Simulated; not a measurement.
## What a change does: single-point calculation on HfSiO4

System: HfSiO4 (I4₁/amd, 12 atoms in the cell).
Method of the first run: DFT, PBE, plane waves, PAW, no spin polarisation.

The structure derives from an entry of the Crystallography Open Database. The geometry comes from this level: PBE. Text and figures count atoms from 1; the logs count them from 0 in places.

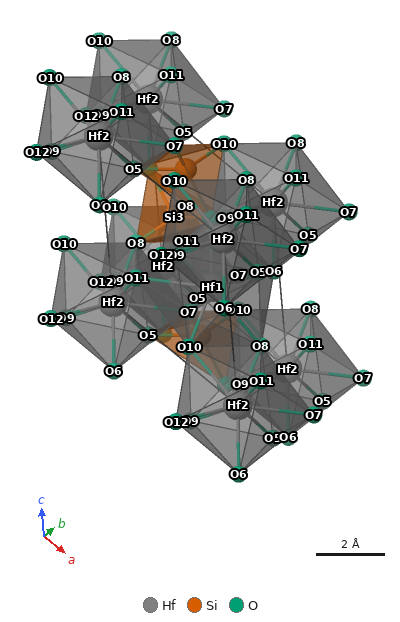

**Figure 1.** The input geometry (polyhedral view of the cell of the calculation, seen slightly off an axis; polyhedra are completed across the faces of the cell; atoms are numbered from 1 in the order of the input).

### The input, the first run
```yaml
crystal:
  lattice:
    - [-3.3227449928, 3.3227449928, 3.0072240187]
    - [3.3227449928, -3.3227449928, 3.0072240187]
    - [3.3227449928, 3.3227449928, -3.0072240187]
  atoms:
    - { symbol: Hf, position: [0.75, 0.25, 0.5] }
    - { symbol: Hf, position: [0.0, 0.0, 0.0] }
    - { symbol: Si, position: [0.25, 0.75, 0.5] }
    - { symbol: Si, position: [0.5, 0.5, 0.0] }
    - { symbol: O, position: [0.1347369486, 0.3189317937, 0.8158051549] }
    - { symbol: O, position: [0.0689317937, 0.7531266389, 0.6841948451] }
    - { symbol: O, position: [0.5031266389, 0.3189317937, 0.1841948451] }
    - { symbol: O, position: [0.0689317937, 0.3847369486, 0.3158051549] }
    - { symbol: O, position: [0.6152630514, 0.9310682063, 0.6841948451] }
    - { symbol: O, position: [0.6810682063, 0.8652630514, 0.1841948451] }
    - { symbol: O, position: [0.2468733611, 0.9310682063, 0.3158051549] }
    - { symbol: O, position: [0.6810682063, 0.4968733611, 0.8158051549] }
kpoints:
  mp_grid: { grid: [6, 6, 6] }
hamiltonian:
  xc: pbe
scf:
  occupations: { method: fixed }
  n_extra_bands: 7
output:
  forces: true
  stress: true
  eigenvalues: true
```

Command:
```bash
dft run input.yaml --threads 2 --pin off --max-ram 3686MiB --backend cpu --events-out ev --progress --plain --runs-dir out
```

Hardware: 2 threads of Arm Neoverse V2, 24 GiB of memory available, shared host.

### Output, shortened to warnings, some set-up lines, iterations and results (the first run)
```
Basis set: ecut = 420 eV, 2547 PW (Γ), exchange–correlation on 80×80×80 points (8 copies of the dense FFT grid, shifted against one another)
Symmetry: 16 space group operations
k-points: 30 of 216
Initial density: superposition of atomic densities (neutral atoms: chi_scale 0, normalization atom), corrected by the library's trained network
[...]
SCF iter   1: F=—  HF=-37271.745371 eV  |F-HF|=—  |Δ(HF+E_count)|=         —  Δρ=1.96e-3  dr2=3.05e-3  ethr=1.77e-3  ⟨swp⟩=4.9  Hψ=6701  notcnv=0  defer=138
SCF iter   2: F=—  HF=-37271.746859 eV  |F-HF|=—  |Δ(HF+E_count)|=   1.49e-3  Δρ=1.09e-3  dr2=7.64e-4  ethr=2.83e-6  ⟨swp⟩=2.6  Hψ=3817  notcnv=0  defer=150
SCF iter   3: F=—  HF=-37271.747704 eV  |F-HF|=—  |Δ(HF+E_count)|=   8.45e-4  Δρ=2.67e-4  dr2=1.13e-4  ethr=7.07e-7  ⟨swp⟩=2.0  Hψ=3300  notcnv=0  defer=150
SCF iter   4: F=—  HF=-37271.747732 eV  |F-HF|=—  |Δ(HF+E_count)|=   2.83e-5  Δρ=1.12e-4  dr2=2.04e-5  ethr=1.04e-7  ⟨swp⟩=2.0  Hψ=3343  notcnv=0  defer=129
SCF iter   5: F=—  HF=-37271.747759 eV  |F-HF|=—  |Δ(HF+E_count)|=   2.66e-5  Δρ=4.71e-5  dr2=5.00e-6  ethr=1.89e-8  ⟨swp⟩=2.0  Hψ=3133  notcnv=0  defer=68
SCF iter   6: F=—  HF=-37271.747759 eV  |F-HF|=—  |Δ(HF+E_count)|=   1.44e-7  Δρ=2.84e-5  dr2=9.64e-7  ethr=4.63e-9  ⟨swp⟩=2.0  Hψ=3388  notcnv=0  defer=69
SCF iter   7: F=—  HF=-37271.747759 eV  |F-HF|=—  |Δ(HF+E_count)|=   6.50e-8  Δρ=1.10e-5  dr2=1.14e-7  ethr=8.93e-10  ⟨swp⟩=2.0  Hψ=3163  notcnv=0  defer=69
SCF iter   8: F=-37271.747759 eV  HF=-37271.747759 eV  |F-HF|=2.90e-9  |Δ(HF+E_count)|=   4.80e-8  Δρ=1.78e-6  dr2=4.10e-9  ethr=9.26e-11  ⟨swp⟩=11.3  Hψ=7941  notcnv=0
SCF 1 converged in 8 iterations: F = -37271.747759 eV  dr2 = 4.10e-9
SCF converged after 8 iterations
Free energy (F): -37271.747759 eV
Harris-Foulkes:  -37271.747759 eV  (|F-HF|=2.90e-9)
Internal energy: -37271.747759 eV  (E = F + TS)
E sigma→0 (E₀):  -37271.747759 eV
Fermi energy:    9.626007 eV
--- Per-component energies (eV) ---
  E_band       = -257.862311
  E_kinetic    = 2341.717669
  E_local      = -16120.277711  (includes V_loc(G=0)·N_el)
  E_nonlocal   = -2054.264954
  E_hartree    = 7198.829989
  E_xc         = -1303.161678
  E_vxc        = -1382.671349  (∫ρ·V_xc dr)
  E_paw        = -16146.189380  (= ΣΔE_a)
  E_vpaw       = 2559.959056  (= ΣTr[D̂ρ^β])
  E_aug_tail   = 0.019996  (compensation charges beyond the density's cutoff)
  E_ewald      = -11188.421691
  E_smearing   = -0.000000  (= −TS)
  E_closure    = -0.000000  (closes the sum)
  Σ components = -37271.747759   (vs F -37271.747759, Δ=0.00e0)
--- Forces (eV/Å), atoms counted from 1 ---
  atom   1  Hf     0.00000000     0.00000000     0.00000000
  atom   2  Hf     0.00000000     0.00000000     0.00000000
  atom   3  Si    -0.00000000    -0.00000000     0.00000000
  atom   4  Si     0.00000000    -0.00000000     0.00000000
  atom   5  O      0.00000000    -0.00012602    -0.00074482
  atom   6  O      0.00012602    -0.00000000    -0.00074482
  atom   7  O      0.00000000     0.00012602    -0.00074482
  atom   8  O     -0.00012602     0.00000000    -0.00074482
  atom   9  O      0.00000000     0.00012602     0.00074482
  atom  10  O      0.00012602    -0.00000000     0.00074482
  atom  11  O      0.00000000    -0.00012602     0.00074482
  atom  12  O     -0.00012602    -0.00000000     0.00074482
  max |Σ_I F_I| component: 4.77e-18 eV/Å
--- Stress (GPa, compression-positive) ---
       -0.006587       0.000000      -0.000000
        0.000000      -0.006587      -0.000000
        0.000000       0.000000      -0.022907
  P = ⅓ Tr σ = -0.0120 GPa (-0.120 kbar)
```

For the second run the input was changed thus:
```diff
-    - [-3.3227449928, 3.3227449928, 3.0072240187]
-    - [3.3227449928, -3.3227449928, 3.0072240187]
-    - [3.3227449928, 3.3227449928, -3.0072240187]
+    - [-3.2891796172, 3.2891796172, 2.9768459416]
+    - [3.2891796172, -3.2891796172, 2.9768459416]
+    - [3.2891796172, 3.2891796172, -2.9768459416]
```

How does the second run compare with the first run?

With the same functional and potentials, the second run lies 7.6 meV per atom higher. The gap on the mesh goes from 5.33 to 5.48 eV. The pressure goes from −0.01 to 7.50 GPa. The largest force goes from 0.001 to 0.261 eV/Å. The volume per atom goes from 11.07 to 10.74 Å³. The cell is scaled evenly with the atoms at fixed fractional positions, so −ΔP/Δ ln V estimates the bulk modulus midway between the two volumes: about 250 GPa. The number of SCF iterations is the same. The plane waves at Γ go from 2547 to 2513.

### Output, shortened to warnings, some set-up lines, iterations and results (the second run)
```
Basis set: ecut = 420 eV, 2513 PW (Γ), exchange–correlation on 80×80×80 points (8 copies of the dense FFT grid, shifted against one another)
Symmetry: 16 space group operations
k-points: 30 of 216
Initial density: superposition of atomic densities (neutral atoms: chi_scale 0, normalization atom), corrected by the library's trained network
[...]
SCF iter   1: F=—  HF=-37271.655394 eV  |F-HF|=—  |Δ(HF+E_count)|=         —  Δρ=2.00e-3  dr2=3.46e-3  ethr=1.77e-3  ⟨swp⟩=4.9  Hψ=6709  notcnv=0  defer=138
SCF iter   2: F=—  HF=-37271.656134 eV  |F-HF|=—  |Δ(HF+E_count)|=   7.40e-4  Δρ=1.12e-3  dr2=8.85e-4  ethr=3.20e-6  ⟨swp⟩=2.7  Hψ=3807  notcnv=0  defer=150
SCF iter   3: F=—  HF=-37271.656889 eV  |F-HF|=—  |Δ(HF+E_count)|=   7.56e-4  Δρ=2.80e-4  dr2=1.31e-4  ethr=8.20e-7  ⟨swp⟩=2.0  Hψ=3299  notcnv=0  defer=150
SCF iter   4: F=—  HF=-37271.656897 eV  |F-HF|=—  |Δ(HF+E_count)|=   7.60e-6  Δρ=1.20e-4  dr2=2.26e-5  ethr=1.21e-7  ⟨swp⟩=2.0  Hψ=3403  notcnv=0  defer=127
SCF iter   5: F=—  HF=-37271.656906 eV  |F-HF|=—  |Δ(HF+E_count)|=   9.36e-6  Δρ=5.12e-5  dr2=5.39e-6  ethr=2.10e-8  ⟨swp⟩=2.2  Hψ=2981  notcnv=0  defer=71
SCF iter   6: F=—  HF=-37271.656906 eV  |F-HF|=—  |Δ(HF+E_count)|=   6.54e-8  Δρ=3.20e-5  dr2=1.17e-6  ethr=4.99e-9  ⟨swp⟩=2.0  Hψ=3394  notcnv=0  defer=71
SCF iter   7: F=—  HF=-37271.656906 eV  |F-HF|=—  |Δ(HF+E_count)|=   1.09e-7  Δρ=1.17e-5  dr2=1.36e-7  ethr=1.09e-9  ⟨swp⟩=2.0  Hψ=3161  notcnv=0  defer=71
SCF iter   8: F=-37271.656906 eV  HF=-37271.656906 eV  |F-HF|=2.94e-9  |Δ(HF+E_count)|=   6.15e-8  Δρ=1.89e-6  dr2=4.64e-9  ethr=9.26e-11  ⟨swp⟩=11.3  Hψ=8087  notcnv=0
SCF 1 converged in 8 iterations: F = -37271.656906 eV  dr2 = 4.64e-9
SCF converged after 8 iterations
Free energy (F): -37271.656906 eV
Harris-Foulkes:  -37271.656906 eV  (|F-HF|=2.94e-9)
Internal energy: -37271.656906 eV  (E = F + TS)
E sigma→0 (E₀):  -37271.656906 eV
Fermi energy:    10.071238 eV
--- Per-component energies (eV) ---
  E_band       = -204.587715
  E_kinetic    = 2351.697423
  E_local      = -15954.292574  (includes V_loc(G=0)·N_el)
  E_nonlocal   = -2052.208776
  E_hartree    = 7139.926472
  E_xc         = -1305.859893
  E_vxc        = -1386.241499  (∫ρ·V_xc dr)
  E_paw        = -16148.342443  (= ΣΔE_a)
  E_vpaw       = 2556.590761  (= ΣTr[D̂ρ^β])
  E_aug_tail   = 0.020032  (compensation charges beyond the density's cutoff)
  E_ewald      = -11302.597145
  E_smearing   = -0.000000  (= −TS)
  E_closure    = -0.000000  (closes the sum)
  Σ components = -37271.656906   (vs F -37271.656906, Δ=0.00e0)
--- Forces (eV/Å), atoms counted from 1 ---
  atom   1  Hf     0.00000000     0.00000000     0.00000000
  atom   2  Hf    -0.00000000    -0.00000000    -0.00000000
  atom   3  Si    -0.00000000    -0.00000000    -0.00000000
  atom   4  Si     0.00000000     0.00000000     0.00000000
  atom   5  O     -0.00000000    -0.24046666    -0.10230333
  atom   6  O      0.24046666    -0.00000000    -0.10230333
  atom   7  O     -0.00000000     0.24046666    -0.10230333
  atom   8  O     -0.24046666    -0.00000000    -0.10230333
  atom   9  O      0.00000000     0.24046666     0.10230333
  atom  10  O      0.24046666     0.00000000     0.10230333
  atom  11  O      0.00000000    -0.24046666     0.10230333
  atom  12  O     -0.24046666    -0.00000000     0.10230333
  max |Σ_I F_I| component: 1.11e-16 eV/Å
--- Stress (GPa, compression-positive) ---
        7.053733       0.000000       0.000000
        0.000000       7.053733      -0.000000
        0.000000      -0.000000       8.391364
  P = ⅓ Tr σ = 7.4996 GPa (74.996 kbar)
```

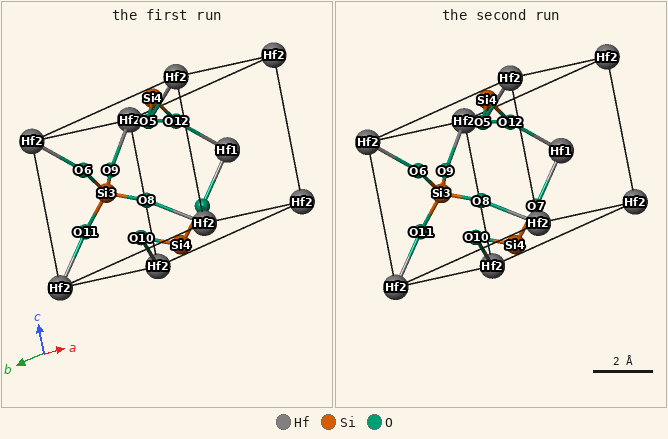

**Figure 2.** The two input geometries at one scale (ball-and-stick view of the cell of the calculation, seen at an oblique angle). No atom moves by more than 0.005 Å relative to the cell. The drawn cell changes as follows: a = b = c 5.579 → 5.523 Å (−1.0 %); the volume changes by −3.0 %. Among the contacts that change: Hf1–O11 2.275 → 2.252 Å, Hf1–O10 2.139 → 2.118 Å, Si3–O11 1.638 → 1.622 Å.

### The two runs side by side

| quantity | the first run | the second run |
| --- | --- | --- |
| outcome | converged | converged |
| free energy per atom (eV) | −3105.9790 | −3105.9714 |
| gap on the mesh (eV) | 5.33 | 5.48 |
| pressure (GPa) | −0.01 | 7.50 |
| volume per atom (Å³) | 11.07 | 10.74 |
| largest force (eV/Å) | 0.001 | 0.261 |
| SCF iterations | 8 | 8 |
| irreducible k-points | 30 | 30 |
| plane waves at Γ | 2547 | 2513 |
| wall time (shared host) | 7.1 s | 7.2 s |

For both runs: Spin–orbit coupling is left out, which matters for Hf. For the second run: The cell is under a pressure of 7.5 GPa at this level, so it is not at its volume of zero pressure.
